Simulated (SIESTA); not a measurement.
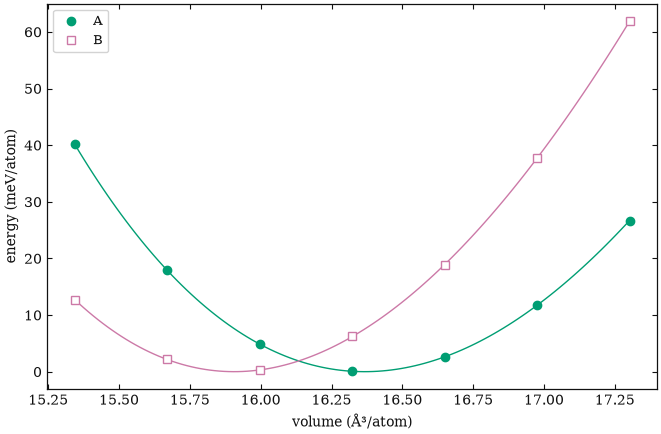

The figure compares two calculations of the energy against volume, each curve from its own zero. The first is for InRh, space group Pm-3m (No. 221).

The cell holds 2 atoms.

Calculation (SIESTA 5.4.2): DFT in numerical atomic orbitals with pseudopotentials, no spin polarisation; energies at scaled volumes of the given cell, shape and fractions fixed, counted from the fit's minimum, third-order Birch-Murnaghan fit. Level: PBEsol.

- k mesh: 8×8×8
- occupations: Fermi–Dirac
- smearing width: 0.05 eV
- potentials: PseudoDojo 0.4 standard, converted to PSML, two zetas on semicore shells
- program settings: basis DZP, mesh cutoff 800 Ry

In the second, the level changes from PBEsol to LDA.

> Which of A and B is the second calculation, and what did the change do?

B. The equilibrium volume falls from 16.37 to 15.91 Å³/atom (−2.8 %) and the bulk modulus rises from 178 to 191 GPa (+7.3 %).

For both, limits of the calculation: mulliken charges of long orbitals.

V0 and the bulk modulus come from third-order Birch–Murnaghan fits.

Run times: 16 timed runs behind this (inputs of 2 atoms) needed 2.2 to 26 min of wall time each (median 3.2 min), on one thread of Arm Neoverse V1 or Intel Xeon Platinum 8259CL (Skylake/Cascade Lake). The hosts were shared, so the times are rough.
